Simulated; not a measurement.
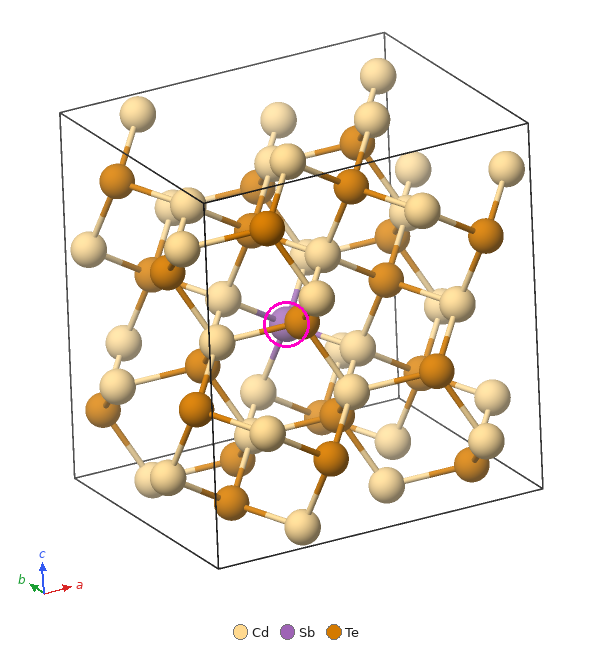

Drawn in the ball-and-stick manner and seen slightly off an axis. The simulation cell is drawn as a box.

The composition is Cd24SbTe23.

> What is Te bonded to?

Each Te has four Cd in a tetrahedral arrangement.

> Does the bonding give isolated units, chains, sheets or a framework?

The bonds build a three-dimensional framework.

Provenance: a structure listed in the Materials Project, repeated into a supercell with a point defect put in. Earlier steps of the study, as a rule a relaxation of our own, may have changed the cell and positions, so they can lie some per cent off the listed ones. It was set up as input for a calculation with the program.

Run time: the PBE relaxation behind this was stopped at its time limit after 18 min of wall time on 4 threads of Intel Xeon 6975P-C (Granite Rapids). Shared host; development build.
